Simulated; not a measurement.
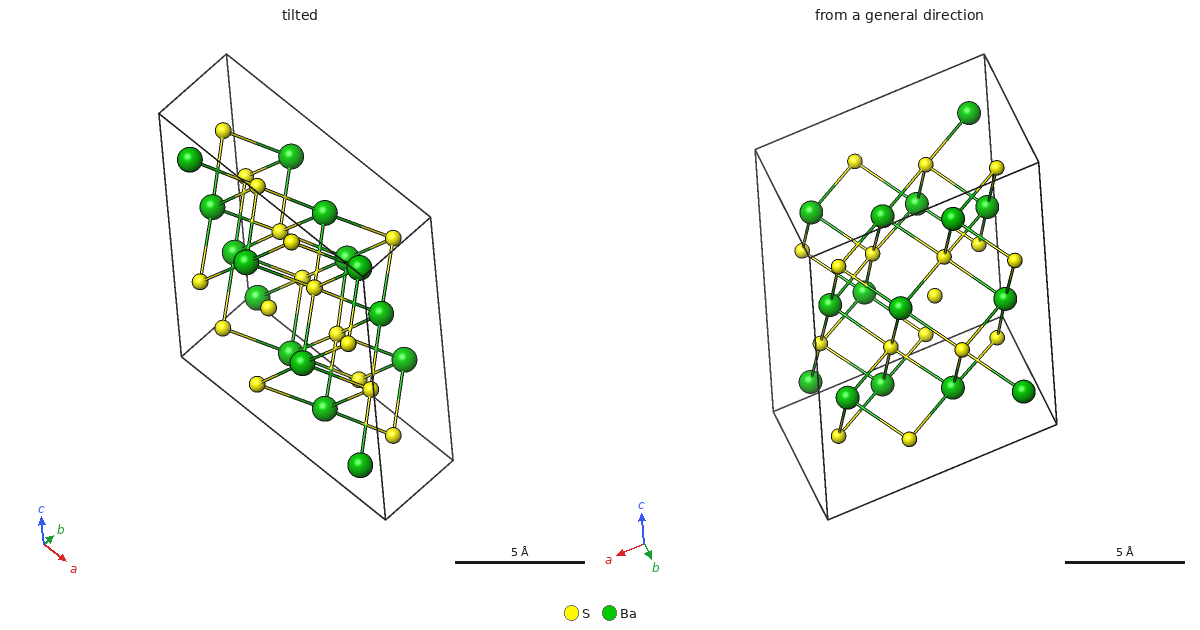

The image is a ball-and-stick drawing of a crystal, viewed slightly off an axis and from a general direction. The supercell is drawn as a box. The host is BaS, in a cell of 32 sites, and the cell is neutral.

### Where does the cell differ from the host, and how?

Sulfur on a barium site (an antisite). It has no bonds drawn to it.

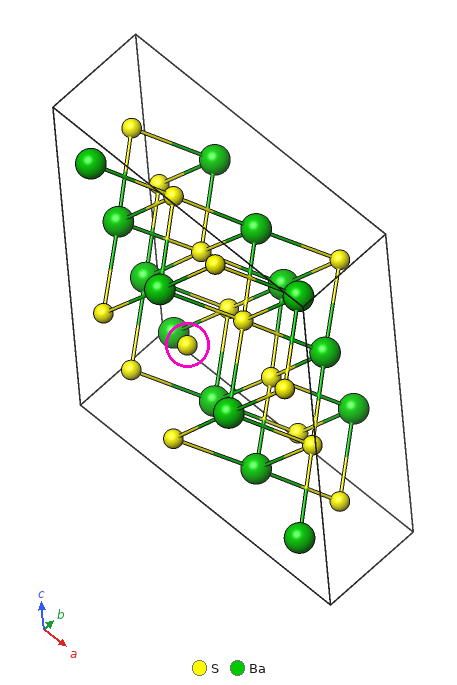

The same cell with a ring at the defect's site.

The atoms were relaxed in the host's cell with DFT PBE, scalar-relativistic, plane waves, PAW.

Run time: the PBE relaxation behind this (32 atoms in its input) took 29 s on 4 threads of Arm Neoverse V2, with a peak memory of 2.1 GiB. The machine was shared, and the program was a development build.
